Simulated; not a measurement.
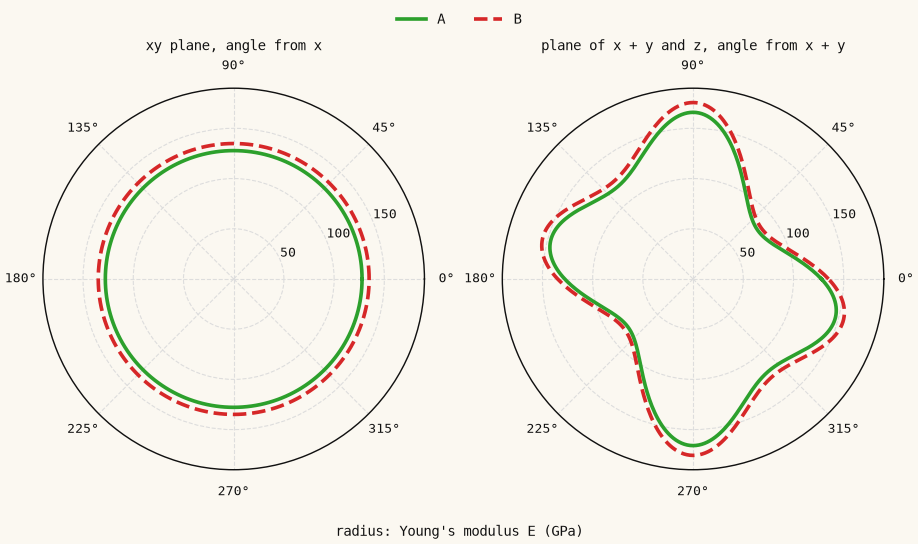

The figure compares two calculations of the directional Young's modulus. The first is for AlGaAs₂, space group R3m (No. 160).

The given structure:
```yaml
crystal:
  lattice:
    - [1.98616, 1.14671, 6.48533]
    - [-1.98616, 1.14671, 6.48533]
    - [0.00000, -2.29342, 6.48533]
  atoms:
    - { symbol: Al, position: [0.99974, 0.99974, 0.99974] }
    - { symbol: Ga, position: [0.50017, 0.50017, 0.50017] }
    - { symbol: As, position: [0.12509, 0.12509, 0.12509] }
    - { symbol: As, position: [0.62501, 0.62501, 0.62501] }
```

Method: elastic stress-strain coefficients at zero temperature from small strains of the given cell, Voigt order xx yy zz yz xz xy, Cartesian axes of the cell vectors; plane waves with PAW datasets, Γ-centred k mesh. Level: LDA, no spin polarisation.

```json
{"setting": "wave cutoff", "value": "420 eV"}
{"setting": "k mesh", "value": "12×12×12"}
{"setting": "occupations", "value": "fixed"}
{"setting": "ions", "value": "clamped"}
{"setting": "strain amplitude", "value": "0.002"}
```

In the second, the level changes from LDA to PBEsol, and the cell is that level's own (22.76 against 22.16 Å³/atom).

Which of A and B is the second calculation, and what did the change do?

Answer. A. The bulk modulus falls from 74.8 to 70.7 GPa (−5.5 %), the shear modulus falls from 53.5 to 50.7 GPa (−5.2 %), the least Young's modulus over all directions falls from 78.7 to 74.9 GPa (−4.8 %) and the largest falls from 175.9 to 166.2 GPa (−5.5 %).

Wall time of the runs with 4 atoms in the input: LDA elastic-constant run, 6.1 min on 2 threads of Intel Xeon 6975P-C (Granite Rapids); PBEsol elastic-constant run, 17 min on 2 threads of Intel Xeon Platinum 8259CL (Skylake/Cascade Lake). The times give a sense of scale, and aren't a controlled comparison. The hosts were shared, so the times are rough. The program was a development build.
